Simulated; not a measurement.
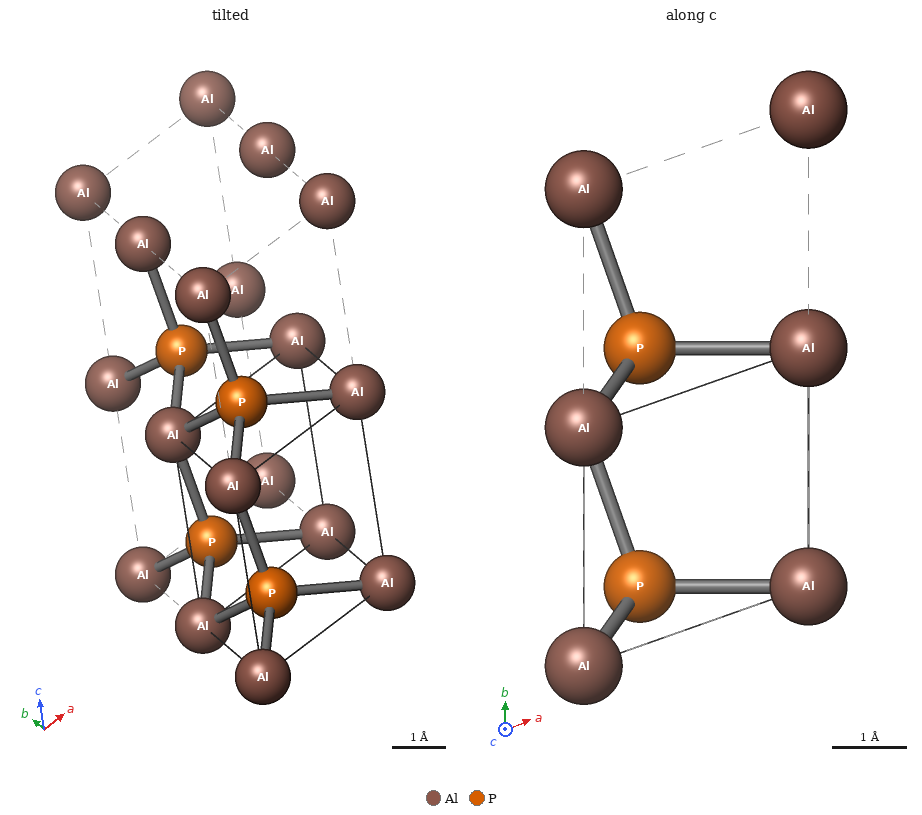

Crystal structure, ball-and-stick style, seen slightly off an axis and along the c axis. Solid lines give the simulation cell, repeated here 1×2×2 times.

The input:
```yaml
crystal:
  lattice:
    - [0.0, 2.6631093445, 2.6631093445]
    - [2.6631093445, 0.0, 2.6631093445]
    - [2.6631093445, 2.6631093445, 0.0]
  atoms:
    - { symbol: Al, position: [0.0, 0.0, 0.0] }
    - { symbol: P, position: [0.25, 0.25, 0.25] }
kpoints:
  mp_grid: { grid: [8, 8, 8] }
  band_path:
    path:
      - [0.0, 0.0, 0.0]
      - [-0.5, -0.5, 0.0]
      - [-0.375, -0.375, 0.25]
      - [-0.375, 0.0, 0.375]
      - [0.0, 0.0, 0.5]
      - [-0.5, -0.25, 0.25]
      - [0.0, 0.5, 0.5]
    npoints: 1
hamiltonian:
  xc: r2scan
scf:
  occupations: { method: fixed }
  n_extra_bands: 4
output:
  forces: true
  stress: true
  eigenvalues: true
  write_density: true
  write_potential: true
  elf: true
  volumetric_format: npy
```
Run as:
```sh
dft run input.yaml --threads 4 --pin off --max-ram 3686MiB --backend cpu --events-out ev --progress --plain --runs-dir out
```

Method used: DFT, r2SCAN, plane waves, PAW. It ran with an energy cutoff of 500 eV, an 8×8×8 sampling of the Brillouin zone, no spin polarisation.

**What does the calculation say: metal or gapped?**

A semiconductor at this level, with a gap of 1.76 eV, indirect; the smallest direct gap is 4.11 eV.

**Under what pressure is the structure?**

The computed pressure is 9.1 GPa (compressed: it would expand).

Source of the structure: a structure as deposited in the Crystallography Open Database. The cell was then strained or its atoms displaced on purpose. The program was used for an electronic-structure calculation on it.

At this level of theory the cell isn't at rest (compressed, at 9 GPa), so its distances can differ from those at equilibrium, the more so the softer the solid.

Time and hardware: the r2SCAN single point behind this (2 atoms in its input) needed 2 s on 4 threads of Arm Neoverse N1, with a peak memory of 0.41 GiB. The host was shared, so the time is rough. The program was a development build.
